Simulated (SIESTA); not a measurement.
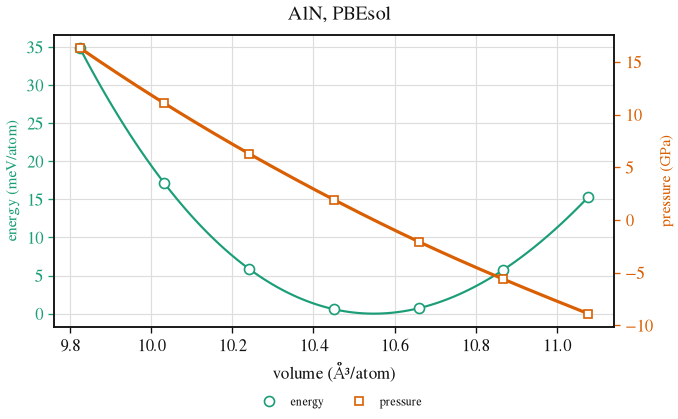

**Figure.** Energy and pressure against volume for AlN, space group P6_3mc (No. 186).

A third-order Birch–Murnaghan fit gives V0 = 10.55 Å³/atom, B0 = 200 GPa and B′ = 3.8. The energy is 34.88 meV/atom at volume 9.82 Å³/atom and 15.31 meV/atom at 11.08 Å³/atom; the lowest computed point is at volume 10.45 Å³/atom (0.57 meV/atom), in a single well. The pressure falls from 16.33 GPa at volume 9.82 Å³/atom to −8.89 GPa at 11.08 Å³/atom, and changes sign near 10.55 Å³/atom.

How it was computed, with SIESTA 5.4.2: DFT in numerical atomic orbitals with pseudopotentials, no spin polarisation; energies at scaled volumes of the given cell, shape and fractions fixed, counted from the fit's minimum, third-order Birch-Murnaghan fit. Level: PBEsol.

```
         setting                                                                     value
          k mesh                                                                   10×10×6
     occupations                                                               Fermi–Dirac
  smearing width                                                                   0.05 eV
      potentials  PseudoDojo 0.4 standard, converted to PSML, two zetas on semicore shells
program settings                                             basis DZP, mesh cutoff 800 Ry
```

The given structure:
```cif
data_structure
_symmetry_space_group_name_H-M 'P 1'
_symmetry_Int_Tables_number 1
_cell_length_a 3.1130
_cell_length_b 3.1130
_cell_length_c 4.9810
_cell_angle_alpha 90.000
_cell_angle_beta 90.000
_cell_angle_gamma 120.000
_cell_volume 41.80
loop_
_atom_site_label
_atom_site_type_symbol
_atom_site_fract_x
_atom_site_fract_y
_atom_site_fract_z
_atom_site_occupancy
Al1 Al 0.66667 0.33333 0.50000 1
Al2 Al 0.33333 0.66667 0.00000 1
N1 N 0.66667 0.33333 0.88000 1
N2 N 0.33333 0.66667 0.38000 1
```

Keep in mind: mulliken charges mean little with such far-reaching orbitals; the atomic fractions, and in a volume scan the shape, are frozen while scaling, which makes layered, chain and framework solids too stiff.

Run time: a run of the PBEsol equation of state behind this (4 atoms in its input) needed 23 min of wall time on one thread of Arm Neoverse V1. The host was shared, so the time is rough.
